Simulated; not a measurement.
Single-point calculation, with input and output: C

C (10 atoms in the cell), computed with DFT LDA, scalar-relativistic, plane waves, PAW, no spin polarisation.

The structure derives from an entry of the Crystallography Open Database. It belongs to a series of runs on one base structure; here: mode 8 (651.8 1/cm) frozen in, largest displacement +0.090 A. Figures and captions count atoms from 1; the log counts them from 0 in places.

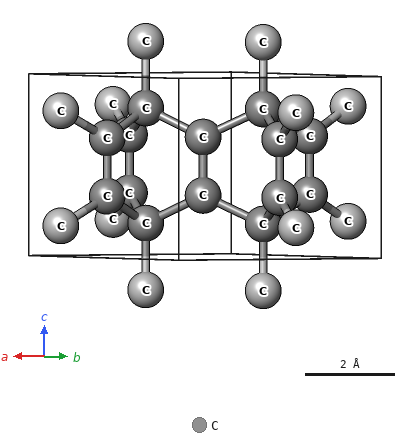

**Figure 1.** The structure (ball-and-stick view of the cell of the calculation, seen at an oblique angle; neighbours outside the cell are drawn fainter). An atom can appear more than once, as a periodic image. Near neighbours in the periodic cell (some may lie outside the picture): C has 4 C at 1.52 to 1.53 Å; C has 3 C at 1.33 to 1.53 Å.

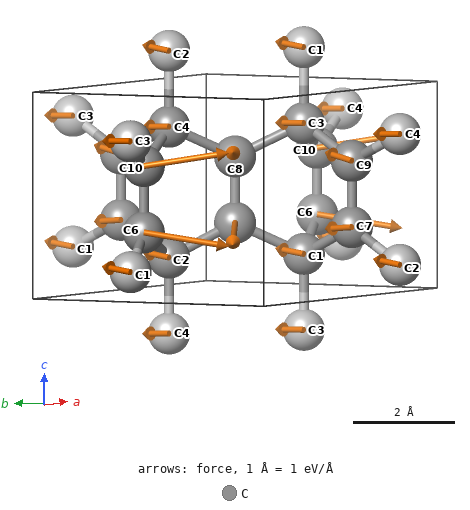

**Figure 2.** Forces on the atoms as orange arrows (ball-and-stick view of the cell of the calculation, seen at an oblique angle; neighbours outside the cell are drawn fainter; atoms are numbered from 1 in the order of the input). The largest act on C6, C10 (1.72 eV/Å); C5, C8 (1.69 eV/Å); C7, C9 (0.83 eV/Å); C1, C3 (0.81 eV/Å), among others. The geometry is not a stationary point of this energy.

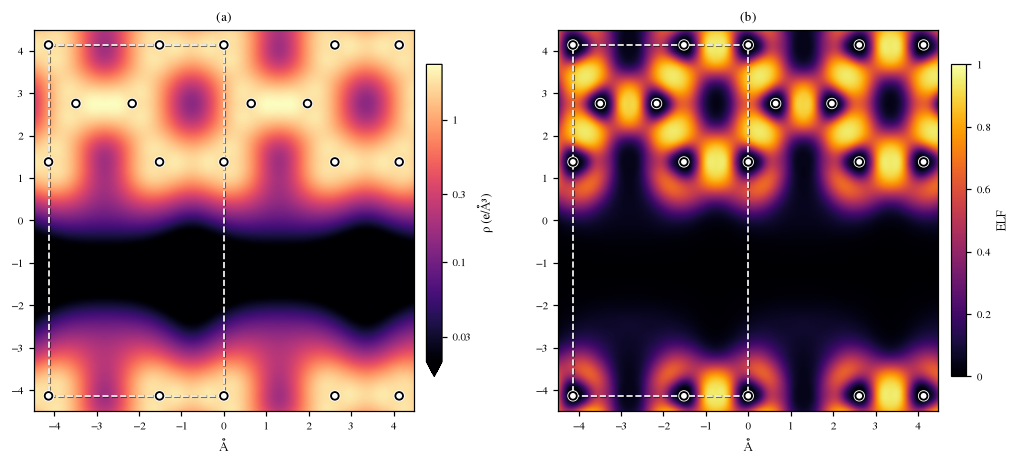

**Figure 3.** (a) valence charge density (pseudo); (b) electron localisation function on the (010) plane of the conventional cell. Circles mark the nuclei in the plane (C). C–C (1.33 Å): ρ at the midpoint is about 2.4 e/Å³, a local maximum along the line; the ELF peaks at about 0.90 between the atoms (inside overlapping PAW spheres, so only a guide); a double or triple bond. C–C (1.52 Å): ρ at the midpoint is about 1.6 e/Å³; the ELF peaks at about 0.95 between the atoms, which marks a covalent bond. Away from the nuclei the density in this plane falls to 0.003 e/Å³ at its lowest. The plotted fields are those of the smooth pseudo-waves, so they aren't physical inside the PAW spheres.

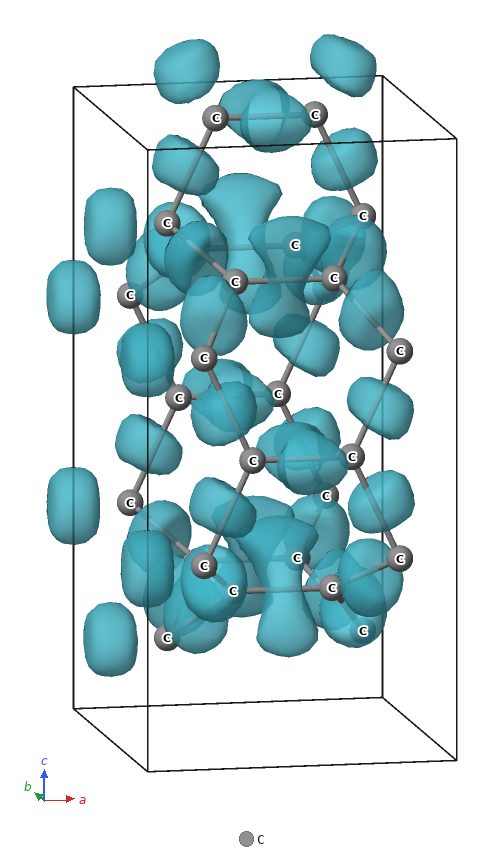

**Figure 4.** Isosurface of the electron localisation function at 0.75 (cyan), seen slightly off an axis. Only the valence region is drawn (cores and ρ < 0.01 e/Å³ removed). Sticks mark near contacts. The outline is the cell set on symmetry axes. Along the contacts the grid gives the following. C–C (1.33 Å): the ELF peaks at about 0.90 between the atoms (inside overlapping PAW spheres, so only a guide); a double or triple bond.

The input and output of the run follow.

Input file
```yaml
crystal:
  lattice:
    - [4.7749561441, 0.0, 0.0]
    - [-2.3874780721, 4.1352333227, 0.0]
    - [0.0, 0.0, 4.1319840994]
  atoms:
    - { symbol: C, position: [0.6618098191, 0.3232007905, 0.1834601066] }
    - { symbol: C, position: [0.3284764857, 0.6565341239, 0.1834601066] }
    - { symbol: C, position: [0.6618098191, 0.3232007905, 0.8165398934] }
    - { symbol: C, position: [0.3284764857, 0.6565341239, 0.8165398934] }
    - { symbol: C, position: [0.5205880706, 0.5150715137, 0.3395339646] }
    - { symbol: C, position: [-0.0050785868, 0.5157887156, 0.3395339646] }
    - { symbol: C, position: [0.4942042114, -0.0105951437, 0.3395339646] }
    - { symbol: C, position: [0.5205880706, 0.5150715137, 0.6604660354] }
    - { symbol: C, position: [0.4942042114, -0.0105951437, 0.6604660354] }
    - { symbol: C, position: [-0.0050785868, 0.5157887156, 0.6604660354] }
basis:
  ecutwfc: 420
kpoints:
  mp_grid: { grid: [12, 12, 10] }
hamiltonian:
  xc: lda
scf:
  occupations: { method: gaussian, width: 0.15 }
output:
  forces: true
  stress: true
  eigenvalues: true
  write_density: true
  write_potential: true
  elf: true
  volumetric_format: npy
```

Run as:
```bash
dft run input.yaml --threads 2 --pin off --max-ram 5120MiB --backend cpu --events-out ev --progress --plain --runs-dir out
```

Log
```
Engine: dft, x86_64-unknown-linux-gnu
Pseudopotentials: kind: paw
Pseudopotential: C, paw, valence charge 4, recommended cutoff 420 eV (normal), C.paw
Functional definition: SPW92
  exchange = slater_x
  correlation = pw_c
Crystal: 10 atoms, lattice volume = 81.588 Å³
Basis set: ecut = 420 eV, 1579 PW (Γ)
Bands: 30, of which v1, the nominal top of the filled ones, is band 20 counted from 1 (19 counted from 0)
Symmetry: 2 space group operations
Space group: Pm (ITA 6), of the structure as read, at distance tolerance 4.3e-5 Å
k-points: 444 of 1440 (time reversal used)
Non-local potential: C, projectors of the file, l = 0: 2, l = 1: 2, l = 2: 1
PAW form: soft (Blöchl's): semilocal exchange-correlation on the pseudo side does not see the compensation charge
PAW frozen core: C, regenerated for the run's functional, and the local potential with it (the file was generated under x = pbe(κ = 0.804, μ = 0.2195149727645171), c = pbe(β = 0.06672455060314922))
PAW one-centre angular grid: C, 110 points (default); XC on 64 Gauss nodes
Initial density: superposition of atomic densities (neutral atoms: chi_scale 0, normalization atom), corrected by the library's trained network
Initial wavefunctions: pseudopotential atomic-orbital guess
Functional: x = slater, c = lda
SCF iter   1: F=—  HF=-2424.312000 eV  |F-HF|=—  |Δ(HF+E_count)|=         —  Δρ=1.88e-2  dr2=3.20e-1  ethr=1.77e-3  ⟨swp⟩=6.0  Hψ=63539  notcnv=0  defer=219
preconditioner: auto → Kerker (q_TF=auto, 2.423 Å⁻¹)  [metal: Δε(μ)=0.031 eV  Ē_g=15.005 eV  σ=0.150 eV  W_gap=0.11  n_scr=20 (ndim 8)  ℏωp=26.0 eV  f_vac=0.105  D(μ)=0.80/eV (n_scr^D=0)]
SCF iter   2: F=—  HF=-2424.239110 eV  |F-HF|=—  |Δ(HF+E_count)|=   7.29e-2  Δρ=9.96e-3  dr2=8.82e-2  ethr=8.00e-4  ⟨swp⟩=1.0  Hψ=16879  notcnv=0  defer=290
SCF iter   3: F=—  HF=-2424.212584 eV  |F-HF|=—  |Δ(HF+E_count)|=   2.65e-2  Δρ=1.77e-3  dr2=5.85e-3  ethr=2.21e-4  ⟨swp⟩=2.3  Hψ=17236  notcnv=0  defer=290
SCF iter   4: F=—  HF=-2424.212087 eV  |F-HF|=—  |Δ(HF+E_count)|=   4.97e-4  Δρ=8.42e-4  dr2=1.32e-3  ethr=1.46e-5  ⟨swp⟩=2.6  Hψ=18987  notcnv=0  defer=290
SCF iter   5: F=—  HF=-2424.212455 eV  |F-HF|=—  |Δ(HF+E_count)|=   3.69e-4  Δρ=2.67e-4  dr2=1.19e-4  ethr=3.30e-6  ⟨swp⟩=2.3  Hψ=20030  notcnv=0  defer=290
SCF iter   6: F=—  HF=-2424.212549 eV  |F-HF|=—  |Δ(HF+E_count)|=   9.38e-5  Δρ=6.38e-5  dr2=5.07e-6  ethr=2.96e-7  ⟨swp⟩=2.3  Hψ=18920  notcnv=0  defer=290
SCF iter   7: F=—  HF=-2424.212554 eV  |F-HF|=—  |Δ(HF+E_count)|=   4.68e-6  Δρ=1.70e-5  dr2=6.44e-7  ethr=1.27e-8  ⟨swp⟩=2.3  Hψ=19612  notcnv=0  defer=681
SCF iter   8: F=-2424.212554 eV  HF=-2424.212554 eV  |F-HF|=5.45e-8  |Δ(HF+E_count)|=   5.45e-8  Δρ=6.97e-6  dr2=9.03e-8  ethr=2.50e-10  ⟨swp⟩=15.5  Hψ=102592  notcnv=0
SCF 1 converged in 8 iterations: F = -2424.212554 eV  dr2 = 9.03e-8
  greatest PAW one-centre occupation: 0.667 electrons in one spin orbital (limit 2), on the C atom at site 8 (counted from 0), in its partial waves of l = 0
SCF converged after 8 iterations
Free energy (F): -2424.212554 eV
Harris-Foulkes:  -2424.212554 eV  (|F-HF|=5.45e-8)
Internal energy: -2424.201354 eV  (E = F + TS)
E sigma→0 (E₀):  -2424.206954 eV
Entropy (-TS):   -0.011200 eV (-1.120 meV/atom)
Fermi energy:    8.199178 eV
--- Per-component energies (eV) ---
  E_band       = -44.641774
  E_kinetic    = 916.650282
  E_local      = -1633.004903  (includes V_loc(G=0)·N_el)
  E_nonlocal   = 282.227787
  E_hartree    = 529.906946
  E_xc         = -477.895623
  E_vxc        = -594.380660  (∫ρ·V_xc dr)
  E_paw        = -918.239464  (= ΣΔE_a)
  E_vpaw       = -75.941430  (= ΣTr[D̂ρ^β])
  E_aug_tail   = 0.000109  (compensation charges beyond the density's cutoff)
  E_ewald      = -1124.474812
  E_core_change = 0.628325  (= ΣΔE_core)
  E_smearing   = -0.011200  (= −TS)
  E_closure    = 0.000000  (closes the sum)
  Σ components = -2424.212554   (vs F -2424.212554, Δ=0.00e0)
--- Forces (eV/Å), atoms counted from 1 ---
  atom   1  C     -0.01753896     0.80858831     0.05388537
  atom   2  C     -0.01981471     0.75690649     0.06071543
  atom   3  C     -0.01753896     0.80858831    -0.05388537
  atom   4  C     -0.01981471     0.75690649    -0.06071543
  atom   5  C     -1.18849959    -1.16802225    -0.26427867
  atom   6  C      1.18087658    -1.22396495    -0.27290517
  atom   7  C      0.04497740     0.82645539    -0.10480911
  atom   8  C     -1.18849959    -1.16802225     0.26427867
  atom   9  C      0.04497740     0.82645539     0.10480911
  atom  10  C      1.18087658    -1.22396495     0.27290517
  max |Σ_I F_I| component: 7.40e-5 eV/Å
--- Stress (GPa, compression-positive) ---
        0.349634       0.054774       0.000000
        0.054774      -1.896193       0.000000
        0.000000       0.000000       0.346899
  P = ⅓ Tr σ = -0.3999 GPa (-3.999 kbar)
--- Band table (eV; the first three rows and the last of 444) ---
  k-point 0: bands = ["-12.5506", "-8.4901", "-6.6837", "-6.6740", "-6.4096", "-5.5788", "-3.1996", "-1.3190", "-1.0669", "-1.0415", "-0.6374", "-0.6122", "0.0546", "0.0852", "3.8091", "3.8568", "5.0230", "5.8173", "5.8520", "8.3194", "9.7801", "11.5435", "11.8608", "12.4991", "12.5093", "14.5976", "15.0582", "16.4113", "16.5804", "16.6093"]
  k-point 1: bands = ["-12.4912", "-8.4260", "-7.2104", "-6.6420", "-6.6329", "-4.6814", "-3.6813", "-1.2601", "-1.2031", "-1.0015", "-0.9763", "-0.7672", "0.6659", "0.6970", "3.5685", "3.6292", "4.9163", "5.8195", "5.8888", "8.3352", "9.8442", "11.4171", "11.7273", "12.8216", "12.8489", "14.5492", "14.7942", "16.4203", "16.5805", "16.6055"]
  k-point 2: bands = ["-12.3160", "-8.2347", "-8.2071", "-6.5269", "-6.5169", "-4.5313", "-3.3947", "-2.0155", "-1.9708", "-0.8050", "-0.7841", "0.1563", "1.4856", "1.5156", "2.9973", "3.0751", "4.4102", "5.8605", "6.0453", "8.3773", "10.0276", "11.1206", "11.4218", "13.6650", "13.7411", "14.1769", "14.4220", "16.3930", "16.5139", "16.5653"]
  k-point 443: bands = ["-10.6877", "-9.6449", "-9.3277", "-8.3595", "-6.2978", "-3.5672", "-3.2819", "-1.5544", "-0.8683", "0.6450", "1.3109", "1.5539", "1.6140", "1.8410", "2.1399", "2.4498", "2.5858", "4.3337", "5.6759", "7.4598", "8.3234", "9.5892", "12.5960", "14.2779", "14.6053", "15.2736", "15.4805", "15.9787", "16.4123", "16.8150"]
```

Results in brief

- outcome: converged
- space group (tolerance 0.01 Å): Amm2 (38)
- electrons treated: 40
- free energy: −2424.2126 eV
- Fermi energy: 8.199 eV
- gap on the k-point mesh: none (metallic)
- pressure: −0.40 GPa
- largest force (length of the vector): 1.723 eV/Å
- hardware: 2 threads of Oxide Virtual Turin-like (Zen 5), 32 GiB of memory available, shared host
- wall time: 54 s (CPU time 1.8 min)
- peak memory: 1 GiB
